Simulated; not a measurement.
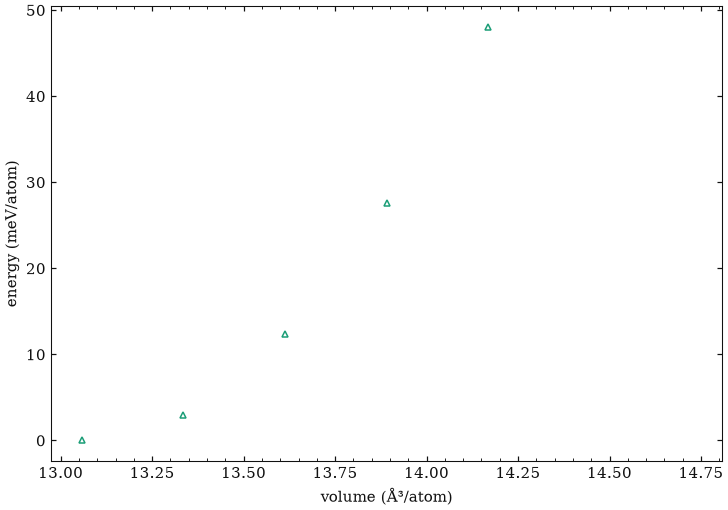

The plot gives the computed energy against volume for V, space group Im-3m (No. 229).

Cell as given: a = 2.623 Å, b = 2.623 Å, c = 2.623 Å, α = 109.47°, β = 109.47°, γ = 109.47°; 1 atom.

How it was computed, with an electronic-structure code: plane-wave DFT, collinear spins; energies at scaled volumes of the given cell, shape and fractions fixed, counted from the fit's minimum, third-order Birch-Murnaghan fit. Level: r2SCAN with D3(BJ), collinear spin.

| setting | value |
| --- | --- |
| k mesh | 12×12×12 |
| occupations | Fermi–Dirac |
| smearing width | 0.05 eV |
| potentials | built-in PAW |
| wave cutoff | 500 eV |
| density cutoff | 2000 eV |

The points at volume 14.45 Å³/atom and 14.72 Å³/atom are left out of the plot. What values does the calculation give there?

```tsv
volume (Å³/atom)	energy (meV/atom)
14.45	73
14.72	103
```

Caveats: the fit and the printed pressures may not fully agree, or the minimum may lie near the end of the range; state may lie high.

Timing: the r2SCAN+D3(BJ) equation of state behind this needed 44 s (wall time) on 2 threads of Arm Neoverse N1. The host was shared with other jobs. The program was a development build.
